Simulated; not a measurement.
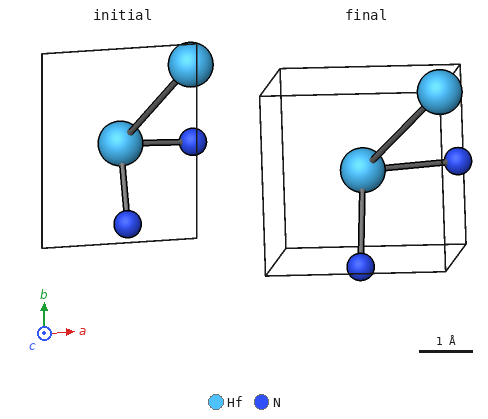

The structure of crystalline HfN (set up in P1) before (left) and after (right) a relaxation, at one scale.

Style: ball-and-stick. Shown: the cell of the calculation, reduced to other axes, along the c axis. Lengths and directions refer to the drawn axes.

Case: all atoms moved at random, sigma 0.25 Å for each component, cell strained at random, sigma 0.1; relaxed back.

Computed with DFT PBEsol, scalar-relativistic, plane waves, PAW. (plane-wave cutoff 420 eV; k-point mesh 10 × 10 × 8; occupations gaussian; smearing width 0.15 eV; no spin polarisation; cell and atoms relaxed; force threshold 0.01 eV/Å; at most 80 steps)

Q: Describe what moved and what it gained.

A: Over 12 accepted moves (14 points after the start) the energy falls by 9.565 eV per cell of the calculation. The largest force component goes from 18 to 0.00038 eV/Å. Pressure: 89.22 GPa at the start and 0.02 GPa at the end. At 2 points the geometry stayed and the basis and grid were re-selected for the new cell (energy shift of 0.106 eV per cell of the calculation at most each time). The atom that moves furthest relative to the cell is a Hf atom (0.56 Å along [1 3 2]). By element the largest moves are Hf 0.56 Å, N 0.39 Å. The drawn cell changes as follows: a 3.004 → 3.444 Å (+14.6 %), b 3.786 → 3.445 Å (−9.0 %), c 4.925 → 4.858 Å (−1.3 %), α 78.1° → 90.0°, β 79.4° → 90.0°, γ 84.2° → 90.0°; the volume changes by +7.2 %. Among the contacts that change: Hf–Hf 4.798 → 3.441 Å, Hf–N 3.314 → 2.108 Å, Hf–Hf 4.172 → 3.440 Å, Hf–Hf 2.795 → 3.440 Å. New near contacts form: Hf–N (3.31 → 2.11 Å). Bond angles that change, for instance: Hf–N–Hf 73.5° → 109.4°, Hf–N–Hf 130.3° → 109.4°, Hf–N–Hf 91.8° → 109.4°. Within 0.06 Å the space group is P1 at the start and F-43m at the end; at a tighter tolerance it can be lower. The run took 18 min on 1 thread of Oxide Virtual Turin-like Processor (Zen 5), on a shared host, peak memory 0.99 GiB.
